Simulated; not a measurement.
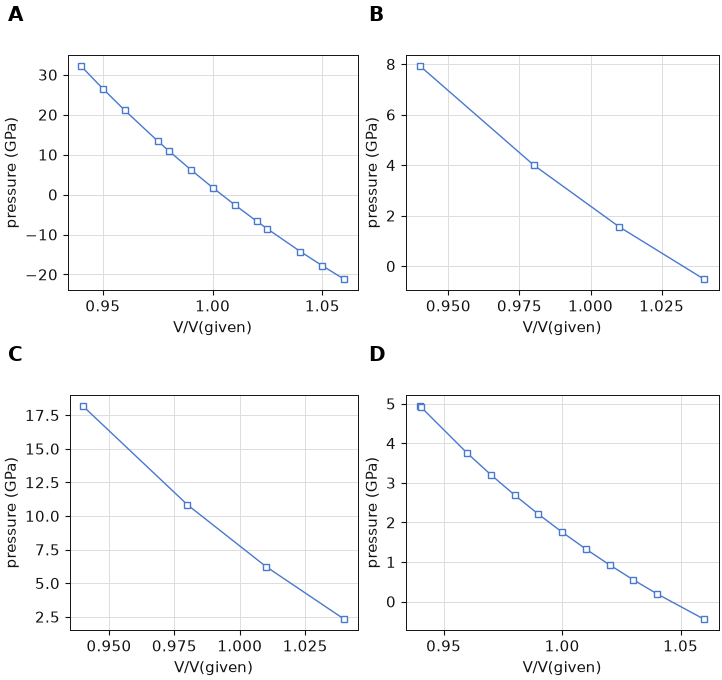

Each panel shows the pressure against V/V(given) for one of these solids: AgI, Fm-3m (No. 225), 27.9 Å³/atom; C, Fd-3m (No. 227), 5.7 Å³/atom; MoSe₂, R3m (No. 160), 20.2 Å³/atom; ZnS, P6_3mc (No. 186), 19.6 Å³/atom.

How it was computed, with an electronic-structure code: periodic Kohn-Sham DFT of a crystal at fixed atoms, scaled to the stated factor times the given cell; pressure positive in compression, energy less spherical unpolarised free atoms. Level: PBE.

Match the panels to the solids.

Answer. A is C (pressure from −21.2 GPa to 32.2 GPa); B is ZnS (pressure from −0.523 GPa to 7.926 GPa); C is MoSe₂ (pressure from 2.3 GPa to 18.2 GPa); D is AgI (pressure from −0.450 GPa to 4.942 GPa).

For AgI, limits of the calculation: no spin-orbit coupling on heavy atoms.

For MoSe₂, limits of the calculation: field gradient without spin-orbit coupling on heavy atoms; the volumes run don't bracket the minimum of the energy, so any equilibrium value is extrapolated; the atomic fractions, and in a volume scan the shape, are frozen while scaling, which makes layered, chain and framework solids too stiff.

For ZnS, limits of the calculation: the atomic fractions, and in a volume scan the shape, are frozen while scaling, which makes layered, chain and framework solids too stiff.

Run times: 33 timed runs behind this (inputs of 2 to 4 atoms) needed 1.7 to 86 s of wall time each (median 4.1 s), on one thread of various Arm Neoverse and Intel Xeon processors. Launch command of the longest: `dft run input.yaml --threads 1 --pin off --max-ram 4096MiB --backend cpu --events-out ev --progress --plain --runs-dir out`. The hosts were shared, and the program was a development build.
